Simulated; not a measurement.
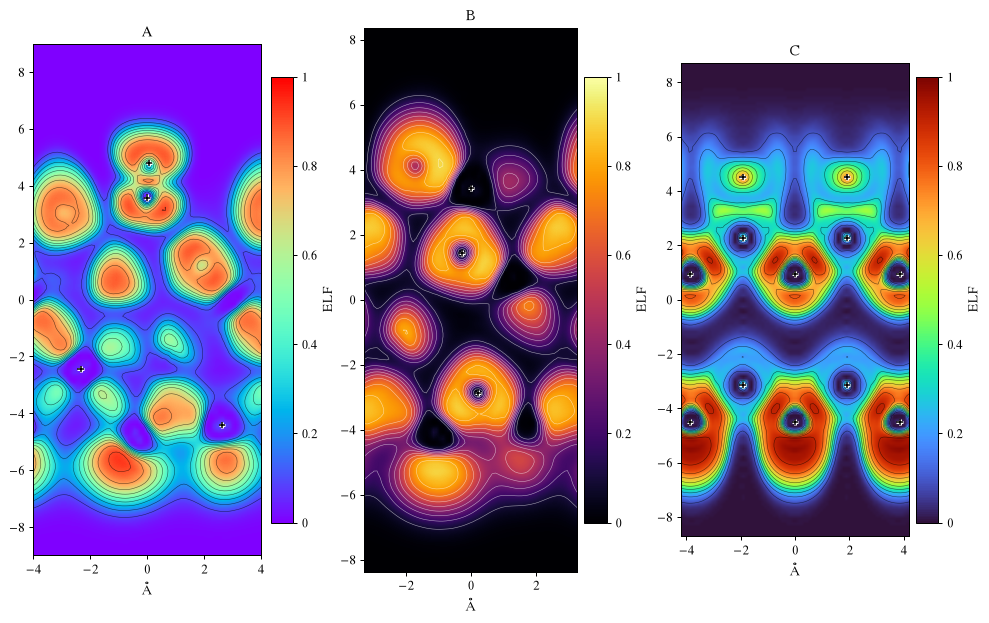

The electron localisation function of 3 systems, each on a plane through atoms (crosses mark nuclei in the plane).

Theory: DFT r2SCAN, scalar-relativistic, plane waves, PAW.

System 1: Al$_{8}$N$_{8}$O (slab), the (110) plane of the calculation cell, a cut from vacuum to vacuum. Relaxed with some atoms held in place (force components of up to 1.1 eV/Å remain on those); spin-polarised.

```cif
data_structure
_symmetry_space_group_name_H-M 'P 1'
_symmetry_Int_Tables_number 1
_cell_length_a 3.1067
_cell_length_b 5.8682
_cell_length_c 27.3985
_cell_angle_alpha 90.000
_cell_angle_beta 90.000
_cell_angle_gamma 105.349
_cell_volume 481.67
loop_
_atom_site_label
_atom_site_type_symbol
_atom_site_fract_x
_atom_site_fract_y
_atom_site_fract_z
_atom_site_occupancy
Al1 Al 0.88120 0.76240 0.31024 1
Al2 Al 0.15004 0.30008 0.32463 1
N1 N 0.73353 0.46705 0.34320 1
N2 N 0.00236 0.00472 0.35760 1
Al3 Al 0.49422 0.98845 0.39662 1
Al4 Al 0.76306 0.52612 0.41102 1
N3 N 0.34655 0.69309 0.42959 1
N4 N 0.61538 0.23077 0.44399 1
Al5 Al 0.10560 0.21119 0.48389 1
Al6 Al 0.37688 0.75375 0.49843 1
N5 N 0.95754 0.91508 0.51541 1
N6 N 0.23009 0.46019 0.52999 1
Al7 Al 0.70951 0.41903 0.56820 1
Al8 Al 0.00082 0.00164 0.58414 1
N7 N 0.56981 0.13962 0.59784 1
N8 N 0.83995 0.67998 0.61612 1
O1 O 0.83039 0.66110 0.66014 1
```

System 2: AlN (slab), the (11̄0) plane of the calculation cell, a cut from vacuum to vacuum. Relaxed with some atoms held in place (force components of up to 1.8 eV/Å remain on those).

System 3: Ga$_{3}$NiP$_{3}$ (slab), the (010) plane of the calculation cell, a cut from vacuum to vacuum. Relaxed with some atoms held in place (force components of up to 0.6 eV/Å remain on those); spin-polarised.

```yaml
crystal:
  lattice:
    - [3.85409, 0.00000, 0.00000]
    - [0.00000, 3.85409, 0.00000]
    - [0.00000, 0.00000, 25.81312]
  atoms:
    - { symbol: P, position: [0.00000, 0.50000, 0.32929] }
    - { symbol: Ga, position: [0.50000, 0.50000, 0.38208] }
    - { symbol: P, position: [0.50000, 0.00000, 0.43487] }
    - { symbol: Ga, position: [0.00000, 0.00000, 0.48557] }
    - { symbol: P, position: [0.00000, 0.50000, 0.54110] }
    - { symbol: Ga, position: [0.50000, 0.50000, 0.59221] }
    - { symbol: Ni, position: [0.50000, 0.50000, 0.67905] }
```

Which map belongs to which system?

Answer. Panel A is system 1, Al$_{8}$N$_{8}$O: the plane holds Al, N and O. N–O (1.21 Å): the ELF peaks at about 0.85 between the atoms. Panel B is system 2, AlN: the plane holds N and Al. Panel C is system 3, Ga$_{3}$NiP$_{3}$: the plane holds P, Ga and Ni. Ga–Ni (2.24 Å): the ELF is about 0.40 at the midpoint.

Timing: 3 timed runs behind this (r2SCAN relaxation; inputs of 7 to 17 atoms) needed 4.3 to 15 min of wall time each, on 2 threads of Intel Xeon 6975P-C (Granite Rapids). Launch command: `dft run input.yaml --threads 2 --pin off --max-ram 5120MiB --backend cpu --events-out ev --progress --plain --runs-dir out`. The hosts were shared, so the times are rough. The program was a development build.
